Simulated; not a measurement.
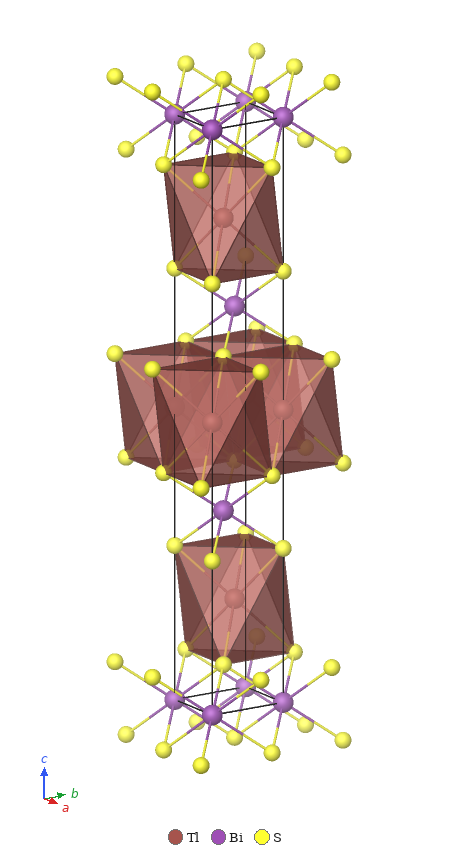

The crystal in a polyhedral representation, seen slightly off an axis. The parallelepiped is the conventional unit cell. Some atoms of the next cells are drawn as well.

TlBiS2, α-NaFeO₂ type, space group R-3m (No. 166), a = 4.157 Å, b = 4.157 Å, c = 22.341 Å, α = 90.00°, β = 90.00°, γ = 120.00°. The cell started as a measured structure from the Crystallography Open Database. Earlier steps of the study may have refined or changed the cell and positions. A calculation with the program used it as input.

This one geometry was computed with an electronic-structure code (DFT, plane waves, PAW) at four levels of theory: PBE with spin-orbit coupling, r2SCAN, PBE and LDA.

Question: Which level gives the highest pressure at this volume, and what does that say about its equilibrium volume?

Answer: Highest: PBE with spin-orbit coupling (0.1 GPa) and PBE (0.0 GPa), which points to the largest equilibrium volume. Lowest, with the smallest volume: LDA (-4.2 GPa). Levels within 0.5 GPa of each other can't be told apart.

Question: How does the band gap change with the level of theory?

Answer: PBE with spin-orbit coupling: a gap of 0.06 eV, direct; LDA: a gap of 0.37 eV, direct; PBE: a gap of 0.50 eV, direct; r2SCAN: a gap of 0.74 eV, direct.

Question: Collect the results in a table.

Answer:
| level | cutoff (eV) | k-mesh of the run's cell | gap (eV) | pressure (GPa) |
| --- | --- | --- | --- | --- |
| PBE with spin-orbit coupling | 420 | 12×12×12 | 0.06 | 0.1 |
| r2SCAN | 500 | 12×12×12 | 0.74 | -1.1 |
| PBE | 420 | 12×12×12 | 0.50 | 0.0 |
| LDA | 420 | 12×12×12 | 0.37 | -4.2 |

Gaps are taken on the k-mesh, the band path or extra points of each run.

Wall times with 4 atoms in the input: PBE single point, 63 s; LDA single point, 69 s; r2SCAN single point, 2.2 min; PBE single point with spin-orbit coupling, 2.3 min. They ran on one thread of Intel Xeon 6975P-C (Granite Rapids). Launch command: `dft run input.yaml --threads 1 --pin off --max-ram 2560MiB --backend cpu --events-out ev --progress --plain --runs-dir out`. Each time covers all that its run computed. The hosts were shared, and the program was a development build.
